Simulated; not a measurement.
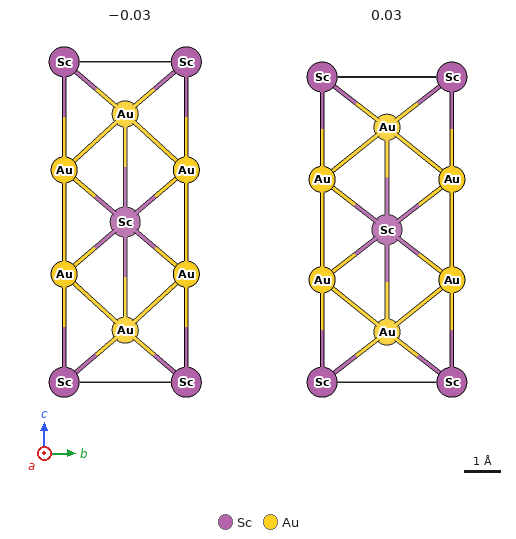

A crystal of ScAu2 (set up in I4/mmm), under biaxial strain in the a–b plane (c and atoms relaxed), with energies (extrapolated to zero smearing) counted from the relaxed crystal, which is the row at zero. The picture shows the first and the last member. Style: ball-and-stick. Shown: the cell of the calculation, along the a axis.

Computed with an electronic-structure code: DFT PBEsol, scalar-relativistic, plane waves, PAW. Set-up: plane-wave cutoff 420 eV; k-point mesh 10 × 10 × 4; occupations gaussian; smearing width 0.1 eV; no spin polarisation; force threshold 0.008 eV/Å.

| strain | energy (meV/atom) | a (Å) | c (Å) |
| --- | --- | --- | --- |
| −0.03 | 22.06 | 3.406 | 8.930 |
| −0.02 | ? | ? | ? |
| −0.01 | 2.55 | 3.476 | 8.752 |
| 0.0 | 0.00 | 3.511 | 8.682 |
| 0.01 | 2.18 | 3.546 | 8.614 |
| 0.02 | 8.96 | 3.581 | 8.558 |
| 0.03 | 20.31 | 3.616 | 8.508 |

Q: One row is withheld. What does the calculation give there?

A: A parabola through three neighbouring rows (−0.03, −0.01, 0.0) gives, with Lagrange weights, (0.3333)(22.06) + (1.0000)(2.55) + (−0.3333)(0.00) = 9.90 meV/atom. The calculation gives 9.88 meV/atom (a = 3.441 Å, c = 8.837 Å). The estimate is 0.02 meV/atom too high. From the first member to the last: Au–Sc 3.013 → 2.854 Å, Au–Au 2.905 → 2.800 Å, Au–Sc 2.812 → 2.915 Å.

The whole series:

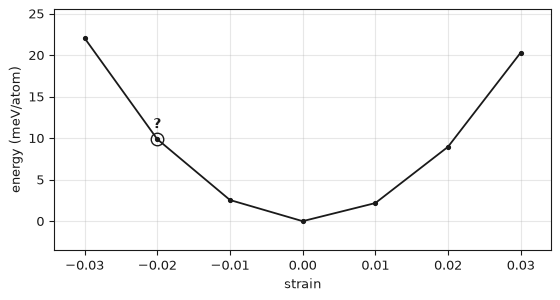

Wall times with 6 atoms in the input, where recorded: PBEsol single point, 19 s; PBEsol cell relaxation (6 runs), 92 s to 1.9 min each. They ran on one thread (processor not recorded). The times give a sense of scale, and aren't a controlled comparison. The program was a development build.
